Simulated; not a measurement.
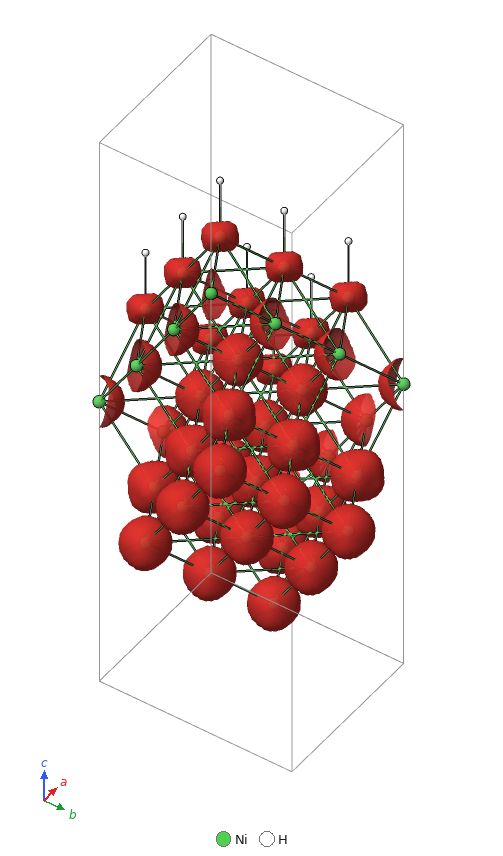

Figure 1: Ni4H (slab). Isosurfaces of the spin density (up minus down) at +0.15 (red) and −0.15 e/Å³ (blue), seen at an oblique angle. Sticks mark near contacts.

Spin-polarised.

Method: DFT PBEsol, scalar-relativistic, plane waves, PAW.

```
CELL_PARAMETERS angstrom
2.44882 0.00000 0.00000
-1.22441 2.12074 0.00000
0.00000 0.00000 24.99835
ATOMIC_POSITIONS crystal
Ni 0.66667 0.33333 0.34002
Ni 0.33333 0.66667 0.42001
Ni 0.00000 0.00000 0.49977
Ni 0.66667 0.33333 0.58089
H 0.66667 0.33333 0.63885
```

> Describe the spin distribution.

The largest spin moments sit on Ni: +0.7 μB (×2) and +0.6 μB in one cell of 5 atoms, with smaller moments on other sites: Ni (up to +0.15 μB): parallel moments (a ferromagnetic arrangement) in this solution. The cell of the calculation (5 atoms) carries 2.1 μB of net spin moment. Only one sign reaches the isovalue.

The PBEsol relaxation behind this (5 atoms in its input) needed 37 s (wall time) on 2 threads of Intel Xeon 6975P-C (Granite Rapids), with a peak memory of 0.58 GiB. The host was shared with other jobs. The program was a development build.
